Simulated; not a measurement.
A structure file:

```
CELL_PARAMETERS angstrom
2.46498 0.00000 0.00000
-1.23249 2.13474 0.00000
0.00000 0.00000 21.47687
ATOMIC_POSITIONS crystal
C 0.00000 0.00000 0.18625
C 0.66667 0.33333 0.18625
C 0.00000 0.00000 0.34312
C 0.33333 0.66667 0.34312
C 0.00000 0.00000 0.50000
C 0.66667 0.33333 0.50000
C 0.00000 0.00000 0.65688
C 0.33333 0.66667 0.65688
C 0.00000 0.00000 0.81375
C 0.66667 0.33333 0.81375
```

Q: Describe what this structure looks like.

A: The element is carbon. The cell holds ten atoms. The C atoms are each bonded to three C in a trigonal planar arrangement at 1.42 Å. The contacts within bonding distance build C layers parallel to (001).

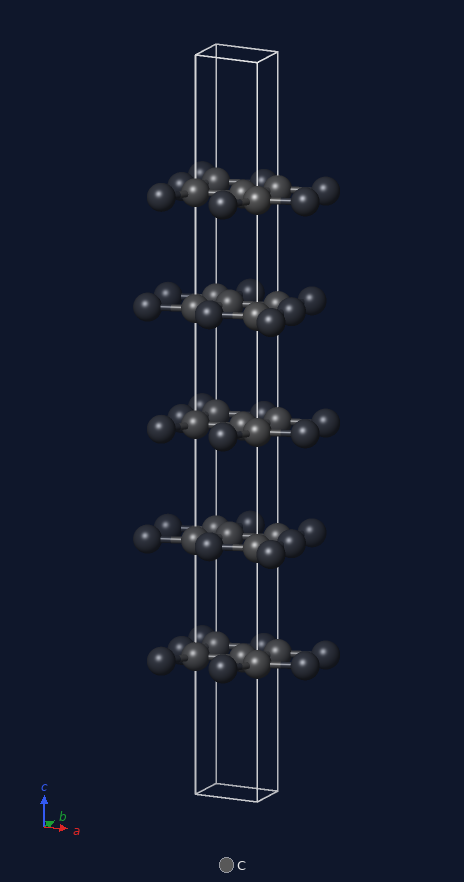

Ball-and-stick representation of a periodic structure, projected slightly off an axis. Lines trace the edges of the simulation cell. Bonds that leave the box are completed with the atoms at their other ends, in fainter colours.

Provenance: a structure based on an entry of the Crystallography Open Database, from which, or from its relaxed cell, a slab was cut. Earlier steps of the study may have refined or changed the cell and positions. It was the input of a calculation with the program.

Time and hardware: the PBE+D3(BJ) single point behind this (10 atoms in its input) needed 11 s (wall time) on one thread of Intel Xeon Platinum 8259CL (Skylake/Cascade Lake), with a peak memory of 0.39 GiB. The host was shared, so the time is rough. The program was a development build.
